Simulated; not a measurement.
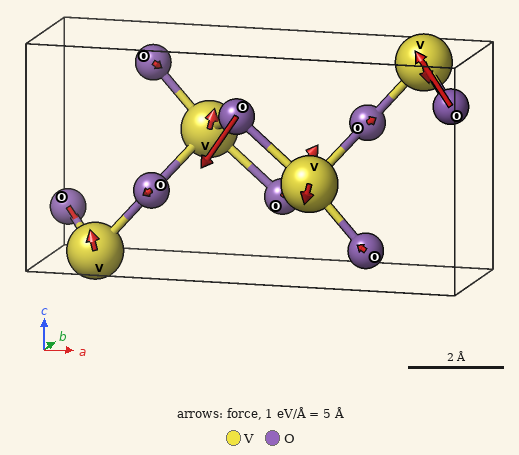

Starting geometry of a crystal of VO$_{2}$ (a generated structure, set up in Pnma) with the computed forces as red arrows. Style: ball-and-stick. Shown: the cell of the calculation, slightly off an axis.

Theory: DFT, PBE, plane-wave PAW, default files, scalar-relativistic, frozen cores. Settings: plane-wave cutoff 420 eV; k-point mesh 4 × 12 × 8; occupations fermi dirac; smearing width 0.05 eV; collinear spin; potentials kind: paw, frozen_core: stored; atoms relaxed in a fixed cell; force threshold 0.02 eV/Å; at most 60 steps.

> Is this structure relaxed? If not, where do the atoms go?

It isn't relaxed: the largest force vector, on O atoms, is 0.29 eV/Å. The final displacements follow the starting forces only in part (cosine between the two patterns 0.50). The largest moves, 0.042 Å, are those of O atoms. Largest moves by element: O 0.042 Å, V 0.028 Å. The cell stays as it was. Some distances before and after: O–V 1.896 → 1.884 Å, O–V 1.851 → 1.841 Å. The space group stays Pnma (No. 62). After 3 geometry steps the energy has fallen by 1.6 meV per atom. The largest force component goes from 0.24 to 0.014 eV/Å. Cost: 40 s on 4 threads of AMD EPYC 9R45 (Zen 5), on a shared host, peak memory 1.8 GiB.
